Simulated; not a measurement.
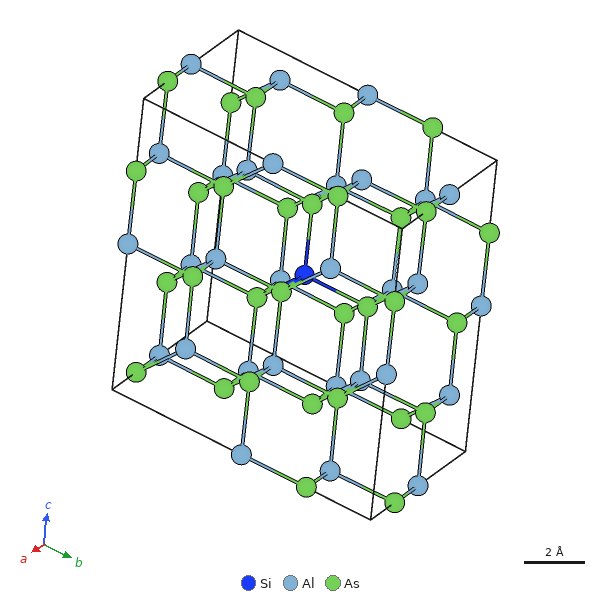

The figure gives a ball-and-stick picture of the atoms, viewed slightly off an axis. The supercell is drawn as a box. The host is AlAs, in a cell of 32 sites, and the cell carries a charge of +1.

What defect is present?

Answer. Silicon on an aluminium site (a substitutional impurity). It is bonded to four As in a tetrahedral arrangement at about 2.4 Å.

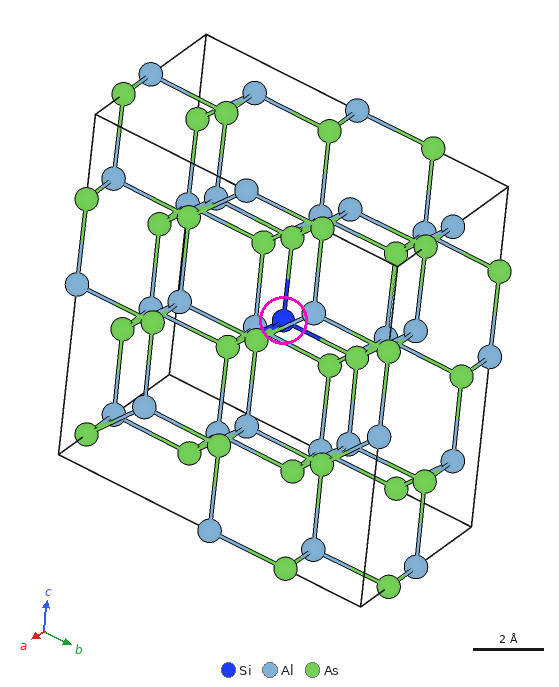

The same cell with a ring at the defect's site.

The atoms were relaxed in the host's cell with the program, DFT PBE, scalar-relativistic, plane waves, PAW.

Timing: the PBE relaxation behind this (32 atoms in its input) needed 48 s on 4 threads (processor not recorded). The program was a development build.
